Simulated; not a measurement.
Here is a crystal structure:

```
CELL_PARAMETERS angstrom
3.40171 0.00000 0.00000
0.00000 4.42299 0.00000
0.00000 0.00000 12.12731
ATOMIC_POSITIONS crystal
Sc 0.00000 0.00000 0.50000
Sc 0.50000 0.00000 0.80919
Sc 0.00000 0.50000 0.69081
Ir 0.50000 0.50000 0.50000
C 0.00000 0.66374 0.87214
C 0.50000 0.83626 0.62786
C 0.50000 0.16374 0.62786
C 0.00000 0.33626 0.87214
Sc 0.50000 0.50000 0.00000
Sc 0.00000 0.50000 0.30919
Sc 0.50000 0.00000 0.19081
Ir 0.00000 0.00000 0.00000
C 0.50000 0.16374 0.37214
C 0.00000 0.33626 0.12786
C 0.00000 0.66374 0.12786
C 0.50000 0.83626 0.37214
```

Summarise the structure in words.

Answer. Its composition is Sc3IrC4. Space group: Immm (No. 71). Lattice: body-centred orthorhombic. Cell content: 6 Sc, 2 Ir, 8 C, that is 2 formula units. Each Ir atom is coordinated by four C in a square planar arrangement at 2.15 Å. C is surrounded by five Sc, one C and one Ir (2.32 to 2.41 Å to Sc, 1.45 Å to C, 2.15 Å to Ir). Sc takes two kinds of site: 2c with eight C at 2.41 Å; 4j with six C at 2.32 to 2.38 Å. The bonds build a three-dimensional framework.

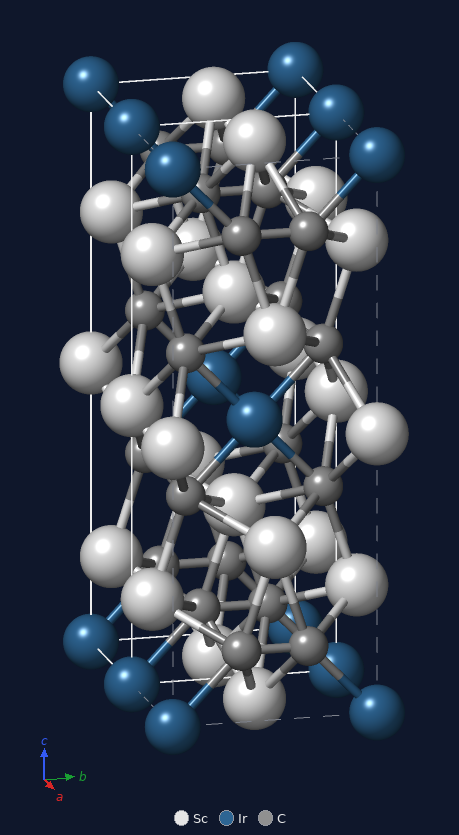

Crystal structure, ball-and-stick style, seen slightly off an axis. Solid lines give the conventional unit cell, repeated here 2×1×1 times.

The structure was taken from a structure listed in the Materials Project. The final geometry of a relaxation with DFT PBE+D3(BJ), scalar-relativistic, plane waves, PAW is shown.

The PBE+D3(BJ) cell relaxation behind this (8 atoms in its input) took 11 min of wall time on 2 threads of Arm Neoverse V1, with a peak memory of 2.4 GiB. Launch command: `dft run input.yaml --threads 2 --pin off --max-ram 5120MiB --backend cpu --events-out ev --progress --plain --runs-dir out`. The host was shared with other jobs. The program was a development build.
